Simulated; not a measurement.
**Single-point calculation of Al16Ga16As31S (part 3 of 3)**

Continued. System: Al16Ga16As31S (defect cell, 64 atoms in the cell). Method: DFT PBE, scalar-relativistic, plane waves, PAW, spin-polarised; cutoff 420 eV, 2×1×1 k-mesh, Gaussian smearing of 0.05 eV, collinear spins. The structure derives from a Materials Project entry.

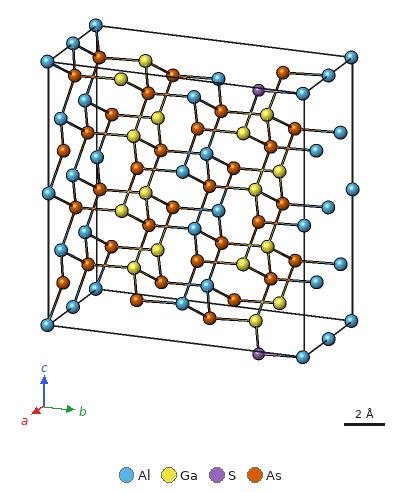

Figure 1. The input geometry (ball-and-stick view of the cell of the calculation, seen slightly off an axis). An atom can appear more than once, as a periodic image.

**Output, continued**
```
  k-point 0 ↓: bands = ["-27.7703", "-27.7697", "-27.7424", "-27.7302", "-27.7267", "-27.6924", "-27.6899", "-27.6893", "-27.6869", "-27.6855", ... 227 levels left out ..., "-4.5709", "-4.5436", "-4.4178", "-4.3184", "-4.0931", "-4.0077", "-3.8521", "-3.8202", "-3.6283", "-3.5815", "-3.5481", "-3.5199", "-3.4969", "-3.4663", "-3.4600", "-3.4406", "-3.4326", "-3.3531", "-3.3285", "-3.1902", "-3.1604", "-3.1421", "-3.1133", "-3.0599", "-3.0428", "-3.0012", "-2.9948", "-2.9133", "-2.8878",
      "-2.8757", "0.6008", "0.6926", "0.7664", "0.9199", "0.9366", "0.9394", "1.0118", "1.0904", "1.1471", "1.1564", "1.1645", "1.2529", "1.3100", "1.3985", "1.5558", "1.6368", "1.6455", "1.6518", "1.8650", "1.9232", "1.9411", "2.1639", "2.1866", "2.1993", "2.2295", "2.9141", "3.0574", "3.1134", "3.3450", "3.5183", "3.6128", "3.6876", "3.7144", "3.7644", "3.8423", "3.8868", "3.9156", "3.9551", "4.0352",
      "4.1240", "4.1535", "4.1861", "4.2706", "4.2934", "4.3033", "4.3244", "4.3377", "4.3830", "4.4083", "4.4790", "4.5502", "4.5660", "4.7004", "4.7276", "4.8285", "4.9123", "4.9146", "4.9372", "5.0982", "5.1243", "5.1407", "5.2005", "5.2207", "5.2292", "5.2636", "5.2954", "5.3560", "5.3683", "5.3771", "5.4008", "5.4189", "5.4586", "5.4636", "5.6945", "5.7719", "5.8787", "5.8968", "5.8973", "5.9354",
      "6.0552", "6.0940", "6.1363", "6.1476", "6.2313", "6.3406", "6.3856", "6.3965", "6.3992", "6.4140", "6.4161", "6.5027", "6.6028", "6.6729", "7.0711", "7.0897", "7.1170", "7.8367", "8.3814", "8.5510", "8.6892", "8.8518", "8.8756", "8.9298", "8.9344", "9.0385", "9.1312", "9.2724", "9.2917", "9.3113", "9.3376", "9.3854", "9.4165", "9.4610", "9.4634", "9.4899", "9.5035", "9.5198", "9.5261", "9.5658",
      "9.7664", "9.7947", "9.9530", "10.0003", "10.0444", "10.0703", "10.1059", "10.1245", "10.1427", "10.1813", "10.2432", "10.2599", "10.5532", "10.5812", "11.0491", "11.0857", "11.1084", "11.1240", "11.1351", "11.3586", "11.4099", "11.4777", "11.5112", "11.5355", "11.5594", "11.5772", "11.5933", "11.7444", "11.7627", "11.7751", "11.7776", "11.7870", "11.8012", "11.8374", "11.8745", "11.9176", "11.9580", "11.9740", "12.0427", "12.0653",
      "12.0950", "12.1247", "12.1311", "12.1534", "12.1677", "12.2032", "12.2205", "12.3342", "12.3719", "12.3916", "12.4348"]
  k-point 1 ↓: bands = ["-27.7703", "-27.7697", "-27.7424", "-27.7302", "-27.7267", "-27.6924", "-27.6899", "-27.6893", "-27.6869", "-27.6855", ... 227 levels left out ..., "-4.5767", "-4.2625", "-4.2136", "-4.1682", "-4.1460", "-4.1357", "-4.0152", "-3.9223", "-3.8976", "-3.8676", "-3.7980", "-3.7388", "-3.6544", "-3.5809", "-3.5075", "-3.4253", "-3.3489", "-3.2613", "-3.2562", "-3.2408", "-3.2183", "-3.2113", "-3.1537", "-3.0417", "-3.0118", "-3.0039", "-2.9634", "-2.9554", "-2.9240",
      "-2.9218", "0.7310", "0.8361", "0.9727", "0.9768", "1.0071", "1.2308", "1.2812", "1.3101", "1.3572", "1.3652", "1.5730", "1.6113", "1.6591", "1.7076", "1.7136", "1.7798", "1.8363", "1.8664", "2.2557", "2.3520", "2.3855", "2.4185", "2.4547", "2.4699", "2.8484", "2.8905", "2.9522", "2.9967", "3.2018", "3.3086", "3.3537", "3.4311", "3.4813", "3.5927", "3.6120", "3.6406", "3.6623", "3.6745", "3.7309",
      "3.7437", "3.8701", "3.9035", "4.0765", "4.1223", "4.2611", "4.3167", "4.3518", "4.3591", "4.5360", "4.5513", "4.6327", "4.6878", "4.6985", "4.7395", "4.7662", "4.7735", "4.8069", "4.8150", "4.8405", "4.8477", "4.8812", "4.9274", "4.9463", "4.9622", "5.0000", "5.0277", "5.0438", "5.1120", "5.1550", "5.2123", "5.2380", "5.2701", "5.3043", "5.3435", "5.3606", "5.4120", "5.4538", "5.5581", "5.5657",
      "5.6023", "5.6139", "5.7228", "5.7824", "5.8213", "5.8501", "5.8728", "5.9069", "5.9554", "6.0803", "6.1180", "6.1776", "6.2232", "6.4211", "6.5123", "6.7566", "6.8612", "9.1975", "9.2791", "9.3582", "9.3905", "9.4907", "9.5391", "9.5524", "9.6572", "9.7119", "9.7475", "9.8627", "9.9165", "9.9426", "9.9662", "9.9959", "10.0664", "10.0749", "10.1093", "10.2029", "10.2126", "10.2645", "10.2891", "10.4034",
      "10.4209", "10.4913", "10.5348", "10.5537", "10.5842", "10.6234", "10.6407", "10.6462", "10.6683", "10.6785", "10.6856", "10.7307", "10.7412", "10.8303", "10.8874", "11.0553", "11.0660", "11.1309", "11.1484", "11.2104", "11.2359", "11.2667", "11.3152", "11.3979", "11.4357", "11.4614", "11.4894", "11.6559", "11.6674", "11.7562", "11.8064", "11.8209", "11.8719", "11.9724", "11.9921", "12.1778", "12.2184", "12.2236", "12.2456", "12.3125",
      "12.3667", "12.3880", "12.4205", "12.4384", "12.4674", "12.5030", "12.5433", "12.5664", "12.5835", "12.5911", "12.6302"]
--- Löwdin populations: 64 sites ---
  site symbol       q [e]    m [muB]
     0     Al      2.6087     0.0000
     1     Al      2.6076    -0.0000
     2     Al      2.6051     0.0000
     3     Al      2.6067     0.0000
     4     Al      2.6080     0.0000
     5     Al      2.6059     0.0000
     6     Al      2.6057     0.0000
     7     Al      2.6047    -0.0000
     8     Al      2.6043     0.0000
     9     Al      2.6060     0.0000
    10     Al      2.6069    -0.0000
    11     Al      2.6065     0.0000
    12     Al      2.6115     0.0000
    13     Al      2.6055     0.0000
    14     Al      2.6064     0.0000
    15     Al      2.5511    -0.0000
    16     Ga     12.9321     0.0000
    17     Ga     12.9349     0.0000
    18     Ga     12.9373     0.0000
    19     Ga     12.9355    -0.0000
    20     Ga     12.9331     0.0000
    21     Ga     12.8902    -0.0000
    22     Ga     12.9341     0.0000
    23     Ga     12.9444    -0.0000
    24     Ga     12.9370     0.0000
    25     Ga     12.9416     0.0000
    26     Ga     12.9355     0.0000
    27     Ga     12.9367    -0.0000
    28     Ga     12.9342     0.0000
    29     Ga     12.9489    -0.0000
    30     Ga     12.9015    -0.0000
    31     Ga     12.8984    -0.0000
    32      S      6.1124    -0.0000
    33     As     15.1000     0.0000
    34     As     15.1026     0.0000
    35     As     15.1067     0.0000
    36     As     15.1030     0.0000
    37     As     15.1055    -0.0000
    38     As     15.1034     0.0000
    39     As     15.1050    -0.0000
    40     As     15.1020    -0.0000
    41     As     15.1046     0.0000
    42     As     15.1007     0.0000
    43     As     15.1051     0.0000
    44     As     15.1014     0.0000
    45     As     15.1042    -0.0000
    46     As     15.1046    -0.0000
    47     As     15.1032    -0.0000
    48     As     15.2722     0.0000
    49     As     15.2720     0.0000
    50     As     15.2689     0.0000
    51     As     15.2673    -0.0000
    52     As     15.2698    -0.0000
    53     As     15.2634     0.0000
    54     As     15.2695     0.0000
    55     As     15.2678    -0.0000
    56     As     15.2690     0.0000
    57     As     15.2690    -0.0000
    58     As     15.2721     0.0000
    59     As     15.2683    -0.0000
    60     As     15.2709    -0.0000
    61     As     15.2683    -0.0000
    62     As     15.2635     0.0000
    63     As     15.2645     0.0000
  spilling = 0.002081 (of n_electrons = 727.000000)
--- Bader charges: 64 sites ---
  site symbol  charge [e]  shift [e]    m [muB]
     0     Al      1.9802     0.0011     0.0000
     1     Al      1.9848     0.0010     0.0000
     2     Al      1.9857     0.0010     0.0000
     3     Al      1.9841     0.0010     0.0000
     4     Al      1.9777     0.0010     0.0000
     5     Al      1.9866     0.0010     0.0000
     6     Al      1.9799     0.0011     0.0000
     7     Al      1.9852     0.0010     0.0000
     8     Al      1.9841     0.0010     0.0000
     9     Al      1.9837     0.0010     0.0000
    10     Al      1.9828     0.0010     0.0000
    11     Al      1.9836     0.0010     0.0000
    12     Al      1.9697     0.0010     0.0000
    13     Al      1.9870     0.0010     0.0000
    14     Al      1.9883     0.0010     0.0000
    15     Al      2.0252     0.0009     0.0000
    16     Ga      0.6917     0.0003     0.0000
    17     Ga      0.6865     0.0003     0.0000
    18     Ga      0.6886     0.0004     0.0000
    19     Ga      0.6912     0.0005     0.0000
    20     Ga      0.6939     0.0004     0.0000
    21     Ga      0.7485     0.0005     0.0000
    22     Ga      0.6934     0.0004     0.0000
    23     Ga      0.6753     0.0003     0.0000
    24     Ga      0.6874     0.0003     0.0000
    25     Ga      0.6801     0.0004     0.0000
    26     Ga      0.6847     0.0003     0.0000
    27     Ga      0.6876     0.0004     0.0000
    28     Ga      0.6910     0.0003     0.0000
    29     Ga      0.6662     0.0002     0.0000
    30     Ga      0.7320     0.0004     0.0000
    31     Ga      0.7383     0.0004     0.0000
    32      S     -1.0966     0.0003     0.0000
    33     As     -0.9979     0.0006     0.0000
    34     As     -1.0067     0.0006     0.0000
    35     As     -1.0182     0.0005     0.0000
    36     As     -1.0034     0.0006     0.0000
    37     As     -1.0217     0.0006     0.0000
    38     As     -1.0037     0.0005     0.0000
    39     As     -1.0214     0.0006     0.0000
    40     As     -1.0132     0.0006     0.0000
    41     As     -1.0135     0.0006     0.0000
    42     As     -1.0049     0.0006     0.0000
    43     As     -1.0160     0.0006     0.0000
    44     As     -1.0006     0.0006     0.0000
    45     As     -1.0196     0.0006     0.0000
    46     As     -1.0195     0.0006     0.0000
    47     As     -1.0051     0.0006     0.0000
    48     As     -1.6729     0.0008     0.0000
    49     As     -1.6740     0.0008     0.0000
    50     As     -1.6700     0.0009     0.0000
    51     As     -1.6613     0.0009     0.0000
    52     As     -1.6687     0.0008     0.0000
    53     As     -1.6460     0.0009     0.0000
    54     As     -1.6693     0.0009     0.0000
    55     As     -1.6661     0.0009     0.0000
    56     As     -1.6694     0.0008     0.0000
    57     As     -1.6677     0.0009     0.0000
    58     As     -1.6731     0.0008     0.0000
    59     As     -1.6651     0.0009     0.0000
    60     As     -1.6735     0.0008     0.0000
    61     As     -1.6684     0.0009     0.0000
    62     As     -1.6487     0.0009     0.0000
    63     As     -1.6490     0.0009     0.0000
  estimated error of the sums over rays = 5.4e-4 e
```

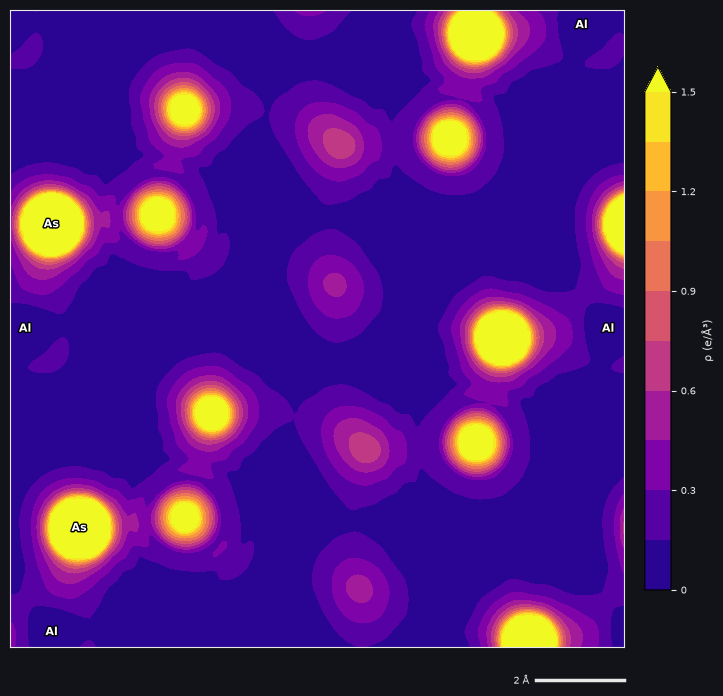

Figure 2. Valence pseudo-density on the (100) plane of the calculation cell. Al–As (2.45 Å): ρ at the midpoint is about 0.49 e/Å³. Away from the nuclei the density in this plane falls to 0.007 e/Å³ at its lowest. In a PAW calculation such maps are meaningful between the atoms, not at the nuclei.

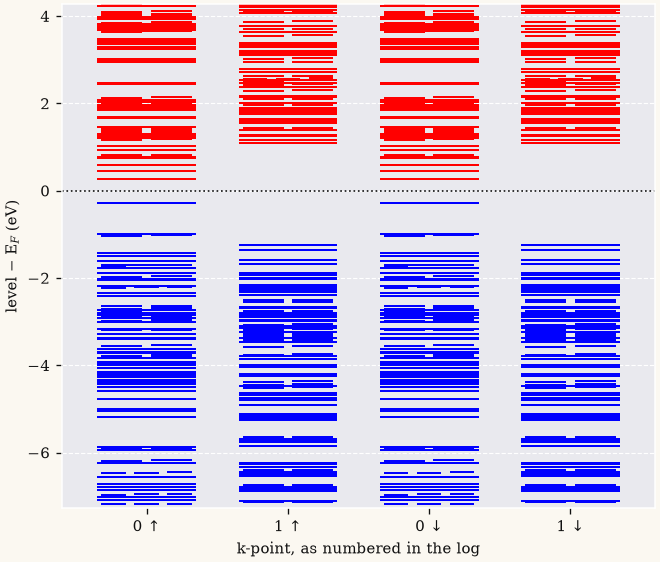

Figure 3. Kohn–Sham levels near the Fermi level (dotted) at the few k-points that the log prints; levels within 0.02 eV of each other stand side by side. The system is metallic on the full mesh.

Run time: the run behind this (64 atoms in its input) took 6 min of wall time on 8 threads of Intel Xeon at 2.5 GHz (Skylake/Cascade Lake), with a peak memory of 9.3 GiB. The command was `dft run input.yaml --threads 8 --pin off --max-ram 16384MiB --backend cpu --events-out ev --progress --plain --runs-dir out`. The host was shared, and the program was a development build.
